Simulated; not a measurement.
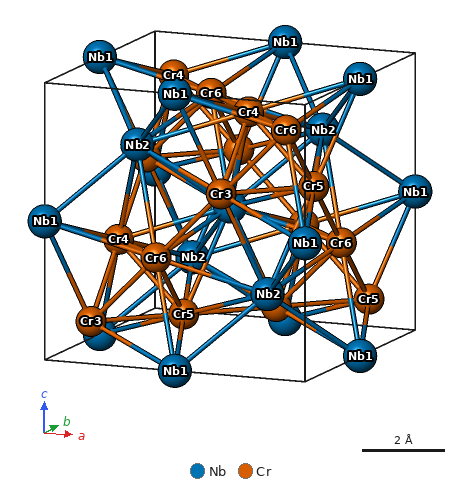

Reference structure: solid NbCr$_{2}$ (set up in Fd-3m). Style: ball-and-stick. Shown: the conventional cell (4 times the calculation's cell), slightly off an axis. Lengths and directions refer to the drawn axes.

The calculation used DFT r2SCAN, scalar-relativistic, plane waves, PAW. (plane-wave cutoff 500 eV; k-point mesh 10 × 10 × 10; occupations gaussian; smearing width 0.1 eV; no spin polarisation)

The variant: All lengths are scaled by −2.9 % (volume −8.4 %), the atoms keeping their fractional coordinates. No relaxation follows.

What does the calculation give for the changed structure?

Answer. The energy rises by 34.5 meV per atom. The pressure goes from −6.0 to 17.0 GPa. All forces vanish by symmetry. Near-neighbour distances before and after: Nb–Nb 3.020 → 2.933 Å, Cr–Nb 2.891 → 2.808 Å, Cr–Cr 2.466 → 2.395 Å. The space group stays Fd-3m (No. 227).

Drawn alike, the variant:

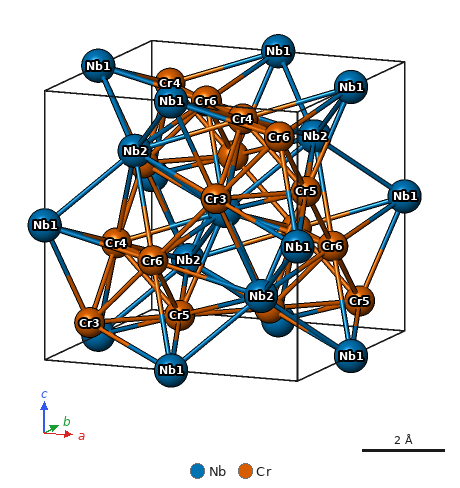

Limits of the set-up: an element that often carries a moment was run without spin polarisation.

Of two timed runs behind this (r2SCAN single point; inputs of 6 atoms), the shorter took 27 s of wall time and the longer 35 s, on one thread of Arm Neoverse V1. Launch command: `dft run input.yaml --threads 1 --pin off --max-ram 2560MiB --backend cpu --events-out ev --progress --plain --runs-dir out`. The hosts were shared, so the times are rough. The program was a development build.
